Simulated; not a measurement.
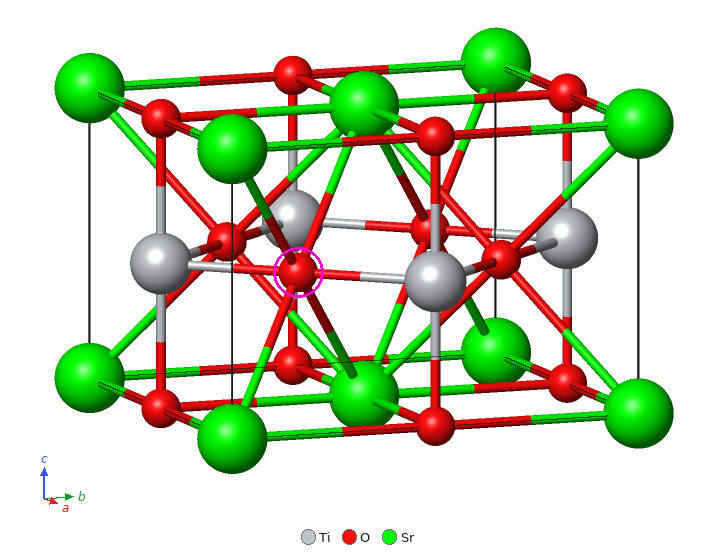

View slightly off an axis, drawn as a ball-and-stick model. The parallelepiped is the drawn cell (a repeat of the simulation cell).

Count the atoms and give the formula.

Answer. SrTiO3. The cell holds 2 Sr, 2 Ti, 6 O, counting shared atoms by their share.

What element is marked by the ring, and how is it coordinated?

Answer. It is an oxygen atom, bonded to four Sr and two Ti in a distorted octahedral arrangement.

What is the topology of the bonding, in broad terms?

Answer. The bonds build a three-dimensional framework.

Provenance: a structure listed in the Materials Project. Later steps of the study changed the cell or its atoms. It went into a calculation with the program.

A run of the PBE+U single point behind this (5 atoms in its input) took 24 s (wall time) on one thread of Arm Neoverse V2, with a peak memory of 0.64 GiB. The host was shared with other jobs. The program was a development build.
